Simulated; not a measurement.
# Run report: Ti3O4, single-point calculation (part 3 of 3)

Continued. System: Ti3O4 (I4/mmm, 14 atoms in the cell). Method: DFT r2SCAN, scalar-relativistic, plane waves, PAW, spin-polarised; cutoff 500 eV, 6×6×4 k-mesh, Gaussian smearing of 0.05 eV, collinear spins. The structure derives from a Materials Project entry.

Geometry of the input (Å; fractional positions):
```
4.1244  0.0000  0.0000
0.0000  4.1244  0.0000
0.0000  0.0000  8.1581
Ti 0.5000  0.0000  0.2500
Ti 0.0000  0.0000  0.5000
Ti 0.0000  0.5000  0.2500
O  0.5000  0.0000  0.0000
O  0.0000  0.0000  0.2444
O  0.0000  0.5000  0.0000
O  0.0000  0.0000  0.7556
Ti 1.0000  0.5000  0.7500
Ti 0.5000  0.5000  1.0000
Ti 0.5000  1.0000  0.7500
O  1.0000  0.5000  0.5000
O  0.5000  0.5000  0.7444
O  0.5000  1.0000  0.5000
O  0.5000  0.5000  1.2556
```

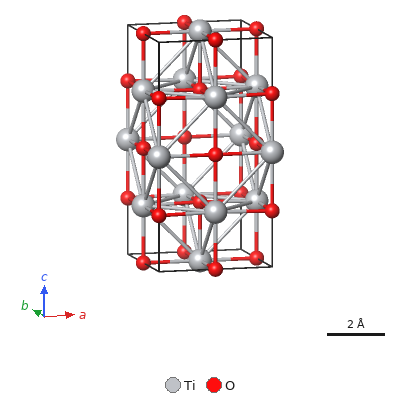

*The input geometry (ball-and-stick view of the cell of the calculation, seen slightly off an axis).*

## The program's output, continued
```
--- Forces (eV/Å), atoms counted from 1 ---
  atom   1  Ti    -0.00000000     0.00000000    -0.00000094
  atom   2  Ti     0.00000000     0.00000000     0.00000159
  atom   3  Ti     0.00000000     0.00000000    -0.00000094
  atom   4  O      0.00000000     0.00000000     0.00000000
  atom   5  O      0.00000000     0.00000000    -0.04804212
  atom   6  O      0.00000000     0.00000000     0.00000000
  atom   7  O     -0.00000000     0.00000000     0.04804242
  atom   8  Ti    -0.00000000     0.00000000    -0.00000094
  atom   9  Ti     0.00000000     0.00000000     0.00000159
  atom  10  Ti     0.00000000     0.00000000    -0.00000094
  atom  11  O     -0.00000000     0.00000000     0.00000000
  atom  12  O      0.00000000     0.00000000    -0.04804212
  atom  13  O      0.00000000     0.00000000     0.00000000
  atom  14  O     -0.00000000     0.00000000     0.04804242
  max |Σ_I F_I| component: 4.07e-8 eV/Å
--- Stress (GPa, compression-positive) ---
       -0.147858       0.000000       0.000000
        0.000000      -0.147858       0.000000
        0.000000       0.000000      -0.103541
  P = ⅓ Tr σ = -0.1331 GPa (-1.331 kbar)
--- Band table (eV; the first three rows and the last of 60) ---
  k-point 0 ↑: bands = ["-45.7948", "-45.7771", "-45.6871", "-45.6863", "-45.5291", "-45.5115", "-21.2599", "-21.2599", "-21.1968", "-21.1968", "-21.1666", "-21.0911", "-21.0053", "-20.9605", "-20.9605", "-20.9472", "-20.8527", "-20.8527", "-20.8048", "-20.8048", "-20.7615", "-20.7615", "-20.7310", "-20.5842", "-8.0689", "-7.6931", "-7.5730", "-7.3433", "-6.7470", "-6.4282", "-6.4242", "-5.9572", "7.1015", "7.3063", "7.3063", "7.5269", "7.5729", "7.5729", "7.6114", "7.7081", "8.2128", "8.2143", "8.2143", "8.9937", "8.9937", "9.0450", "9.0450", "9.2393", "9.3954", "9.3954", "9.6829", "10.2147", "10.2147", "10.3598", "10.6682", "10.6682", "12.1324", "12.4453", "12.5081", "12.5081", "14.3146", "14.3146", "14.9695", "15.4442", "15.4442", "15.4621", "15.8014", "15.9956", "16.2408", "16.4420", "16.4420", "16.4600", "16.6376", "16.6376", "16.9438", "17.0074", "17.0074"]
  k-point 1 ↑: bands = ["-45.7924", "-45.7798", "-45.6870", "-45.6864", "-45.5264", "-45.5140", "-21.2523", "-21.2523", "-21.2082", "-21.2082", "-21.1580", "-21.1055", "-20.9969", "-20.9558", "-20.9455", "-20.9455", "-20.8734", "-20.8734", "-20.7920", "-20.7920", "-20.7649", "-20.7649", "-20.7063", "-20.6034", "-8.0211", "-7.7693", "-7.5204", "-7.3734", "-6.6990", "-6.4753", "-6.3588", "-6.0287", "7.0594", "7.3257", "7.3257", "7.3826", "7.4960", "7.4960", "7.9588", "7.9976", "8.3747", "8.3976", "8.3976", "8.9729", "8.9729", "9.0460", "9.0460", "9.1378", "9.2627", "9.2627", "9.3403", "9.9263", "10.2093", "10.2093", "10.5633", "10.5633", "12.1727", "12.3928", "12.8520", "12.8520", "14.1826", "14.1826", "15.0479", "15.3656", "15.3656", "15.3951", "15.8244", "15.9583", "16.1490", "16.1490", "16.5310", "16.6046", "16.8382", "16.8382", "16.9052", "17.0850", "17.0875"]
  k-point 2 ↑: bands = ["-45.7863", "-45.7863", "-45.6867", "-45.6867", "-45.5200", "-45.5200", "-21.2320", "-21.2320", "-21.2320", "-21.2320", "-21.1344", "-21.1344", "-20.9764", "-20.9764", "-20.9108", "-20.9108", "-20.9108", "-20.9108", "-20.7753", "-20.7753", "-20.7753", "-20.7753", "-20.6523", "-20.6523", "-7.9024", "-7.9024", "-7.4424", "-7.4424", "-6.5869", "-6.5869", "-6.1968", "-6.1968", "7.1594", "7.1594", "7.3889", "7.3889", "7.3889", "7.3889", "8.5588", "8.5588", "8.6062", "8.6062", "8.7705", "8.7705", "8.7705", "8.7705", "9.0695", "9.0695", "9.0695", "9.0695", "9.1415", "9.1415", "10.3470", "10.3470", "10.3470", "10.3470", "12.2768", "12.2768", "13.5776", "13.5776", "13.5777", "13.5777", "15.2270", "15.2270", "15.6497", "15.6497", "15.6497", "15.6497", "15.8853", "15.8853", "16.7922", "16.7922", "16.9888", "16.9888", "17.0722", "17.0722", "17.0722"]
  k-point 29 ↓: bands = ["-45.7306", "-45.7306", "-45.7306", "-45.7306", "-45.5276", "-45.5276", "-21.4867", "-21.4867", "-21.3733", "-21.3733", "-21.1797", "-21.1797", "-21.1797", "-21.1797", "-20.7861", "-20.7861", "-20.7858", "-20.7858", "-20.7498", "-20.7498", "-20.7497", "-20.7497", "-20.5995", "-20.5995", "-6.8903", "-6.8903", "-6.6849", "-6.6849", "-6.0034", "-6.0034", "-6.0034", "-6.0034", "5.6102", "5.6102", "5.6102", "5.6102", "6.3980", "6.3980", "6.6510", "6.6510", "7.0902", "7.0902", "7.0902", "7.0902", "7.6175", "7.6175", "7.9802", "7.9802", "8.0829", "8.0829", "8.0829", "8.0829", "9.6132", "9.6132", "10.9854", "10.9854", "15.9703", "15.9703", "15.9919", "15.9919", "15.9919", "15.9919", "16.1375", "16.1375", "16.1566", "16.1566", "16.1668", "16.1668", "16.2260", "16.2260", "16.2260", "16.2260", "16.8676", "16.8676", "18.6146", "18.6146", "18.8307"]
--- Löwdin populations: 14 sites ---
  site symbol       q [e]    m [muB]
     0     Ti     10.9736    -0.0000
     1     Ti     10.9910     0.0000
     2     Ti     10.9736    -0.0000
     3      O      6.7289    -0.0000
     4      O      6.6974     0.0000
     5      O      6.7289    -0.0000
     6      O      6.6974    -0.0000
     7     Ti     10.9736     0.0000
     8     Ti     10.9910    -0.0000
     9     Ti     10.9736     0.0000
    10      O      6.7289     0.0000
    11      O      6.6974    -0.0000
    12      O      6.7289     0.0000
    13      O      6.6974     0.0000
  spilling = 0.003486 (of n_electrons = 120.000000)
```

## File populations.tsv
```
# site	symbol	l	j	q_up	q_dn
# orbitals = lowdin
# n_electrons = 120.000000
# spilling = 0.003486
0	Ti	0_3S	-	0.954830	0.954830
0	Ti	0_4S	-	0.214605	0.214605
0	Ti	1_3P	-	2.993819	2.993819
0	Ti	2_3D	-	1.323567	1.323573
1	Ti	0_3S	-	0.955200	0.955200
1	Ti	0_4S	-	0.213904	0.213904
1	Ti	1_3P	-	2.994215	2.994215
1	Ti	2_3D	-	1.332209	1.332195
2	Ti	0_3S	-	0.954830	0.954830
2	Ti	0_4S	-	0.214605	0.214605
2	Ti	1_3P	-	2.993819	2.993819
2	Ti	2_3D	-	1.323567	1.323573
3	O	0_2S	-	0.871276	0.871276
3	O	1_2P	-	2.493161	2.493162
4	O	0_2S	-	0.860886	0.860885
4	O	1_2P	-	2.487806	2.487805
5	O	0_2S	-	0.871276	0.871276
5	O	1_2P	-	2.493161	2.493162
6	O	0_2S	-	0.860886	0.860886
6	O	1_2P	-	2.487805	2.487805
7	Ti	0_3S	-	0.954830	0.954830
7	Ti	0_4S	-	0.214605	0.214605
7	Ti	1_3P	-	2.993819	2.993819
7	Ti	2_3D	-	1.323573	1.323567
8	Ti	0_3S	-	0.955200	0.955200
8	Ti	0_4S	-	0.213904	0.213904
8	Ti	1_3P	-	2.994215	2.994215
8	Ti	2_3D	-	1.332195	1.332209
9	Ti	0_3S	-	0.954830	0.954830
9	Ti	0_4S	-	0.214605	0.214605
9	Ti	1_3P	-	2.993819	2.993819
9	Ti	2_3D	-	1.323573	1.323567
10	O	0_2S	-	0.871276	0.871276
10	O	1_2P	-	2.493162	2.493161
11	O	0_2S	-	0.860885	0.860886
11	O	1_2P	-	2.487805	2.487806
12	O	0_2S	-	0.871276	0.871276
12	O	1_2P	-	2.493162	2.493161
13	O	0_2S	-	0.860886	0.860886
13	O	1_2P	-	2.487805	2.487805
```

## Results in brief

| quantity | value |
| --- | --- |
| outcome | converged |
| space group (tolerance 0.01 Å) | I4/mmm (139) |
| electrons treated | 120 |
| free energy | −19596.5302 eV |
| Fermi energy | 14.980 eV |
| gap on the k-point mesh | none (metallic) |
| net moment of the cell | 0.00 μB |
| integrated absolute moment | 0.00 μB |
| pressure | −0.13 GPa |
| largest force (length of the vector) | 0.048 eV/Å |
| hardware | 4 threads of Intel Xeon @ 2.70GHz, 189 GiB of memory available, shared host |
| wall time | 64 s (CPU time 3.9 min) |
| peak memory | 1.1 GiB |

## Remarks

Warnings of the run: starting moments were lost or changed; no lower state was ruled out.
